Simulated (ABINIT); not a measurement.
# Ti₂O: geometry relaxation (part 4 of 4)

Ti₂O (P-3m1, 3 atoms in the cell); Kohn-Sham DFT of a periodic cell, LDA, JTH PAW LDA v2.0, no spin polarisation (ABINIT 10.8.3); cutoff 625.86 eV, 10×10×6 k-mesh, fermi-dirac of 0.05 eV. The structure derives from an entry of the Crystallography Open Database.

Geometry of the input (Å; fractional positions):
```
2.9194  0.0000  0.0000
-1.4597  2.5283  0.0000
0.0000  0.0000  4.7130
Ti 0.3333  0.6667  0.7213
Ti 0.6667  0.3333  0.2787
O  0.0000  0.0000  0.0000
```

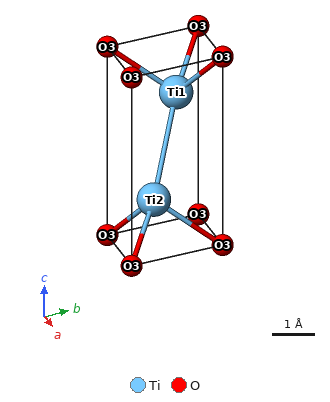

*The geometry at step 4 of the log (ball-and-stick view of the cell of the calculation, seen slightly off an axis; atoms are numbered from 1 in the order of the input).*

Trajectory as extended XYZ (Å, eV, eV/Å), 8 frames, from step=0 to step=7
```
3
Lattice="2.9194 0.0000 0.0000 -1.4597 2.5283 0.0000 0.0000 0.0000 4.7130" Properties=species:S:1:pos:R:3:forces:R:3 step=0 energy=-3639.18498
Ti    0.0000    1.6855    3.3993    0.0000   0.0000   1.4517
Ti    1.4597    0.8428    1.3137    0.0000   0.0000  -1.4517
O     0.0000    0.0000    0.0000    0.0000   0.0000   0.0000
3
Lattice="2.9118 0.0000 0.0000 -1.4559 2.5217 0.0000 0.0000 0.0000 4.7203" Properties=species:S:1:pos:R:3:forces:R:3 step=1 energy=-3639.22574
Ti    0.0000    1.6811    3.4195    0.0000   0.0000   1.1166
Ti    1.4559    0.8406    1.3008    0.0000   0.0000  -1.1166
O     0.0000    0.0000    0.0000    0.0000   0.0000   0.0000
3
Lattice="2.8991 0.0000 0.0000 -1.4496 2.5107 0.0000 0.0000 0.0000 4.7329" Properties=species:S:1:pos:R:3:forces:R:3 step=2 energy=-3639.28354
Ti    0.0000    1.6738    3.4758    0.0000   0.0000   0.1829
Ti    1.4496    0.8369    1.2571    0.0000   0.0000  -0.1829
O     0.0000    0.0000    0.0000    0.0000   0.0000   0.0000
3
Lattice="2.9069 0.0000 0.0000 -1.4535 2.5175 0.0000 0.0000 0.0000 4.7269" Properties=species:S:1:pos:R:3:forces:R:3 step=3 energy=-3639.28940
Ti    0.0000    1.6783    3.4799    0.0000   0.0000   0.0856
Ti    1.4535    0.8392    1.2470    0.0000   0.0000  -0.0856
O     0.0000    0.0000    0.0000    0.0000   0.0000   0.0000
3
Lattice="2.9284 0.0000 0.0000 -1.4642 2.5361 0.0000 0.0000 0.0000 4.6971" Properties=species:S:1:pos:R:3:forces:R:3 step=4 energy=-3639.29689
Ti    0.0000    1.6907    3.4733    0.0000   0.0000  -0.0395
Ti    1.4642    0.8454    1.2237    0.0000   0.0000   0.0395
O     0.0000    0.0000    0.0000    0.0000   0.0000   0.0000
3
Lattice="2.9335 0.0000 0.0000 -1.4667 2.5405 0.0000 0.0000 0.0000 4.6809" Properties=species:S:1:pos:R:3:forces:R:3 step=5 energy=-3639.29792
Ti    0.0000    1.6936    3.4630    0.0000   0.0000  -0.0334
Ti    1.4667    0.8468    1.2179    0.0000   0.0000   0.0334
O     0.0000    0.0000    0.0000    0.0000   0.0000   0.0000
3
Lattice="2.9347 0.0000 0.0000 -1.4674 2.5415 0.0000 0.0000 0.0000 4.6685" Properties=species:S:1:pos:R:3:forces:R:3 step=6 energy=-3639.29829
Ti    0.0000    1.6944    3.4530    0.0000   0.0000  -0.0057
Ti    1.4674    0.8472    1.2155    0.0000   0.0000   0.0057
O     0.0000    0.0000    0.0000    0.0000   0.0000   0.0000
3
Lattice="2.9341 0.0000 0.0000 -1.4670 2.5410 0.0000 0.0000 0.0000 4.6676" Properties=species:S:1:pos:R:3:forces:R:3 step=7 energy=-3639.29830
Ti    0.0000    1.6940    3.4518    0.0000   0.0000   0.0001
Ti    1.4670    0.8470    1.2158    0.0000   0.0000  -0.0001
O     0.0000    0.0000    0.0000    0.0000   0.0000   0.0000
```

Key numbers

| quantity | value |
| --- | --- |
| outcome | converged |
| space group (tolerance 0.01 Å) | P-3m1 (164) |
| electrons treated | 30 |
| free energy | −3639.2983 eV |
| Fermi energy | 9.738 eV |
| gap on the k-point mesh | none (metallic) |
| pressure | −0.02 GPa |
| final volume | 34.80 Å³ |
| largest force (length of the vector) at the end | under 0.001 eV/Å |
| final cell | a = 2.934 Å, b = 2.934 Å, c = 4.668 Å, α = 90.00°, β = 90.00°, γ = 120.00° |
| hardware | 1 thread of Arm Neoverse V2, 24 GiB of memory available, shared host |
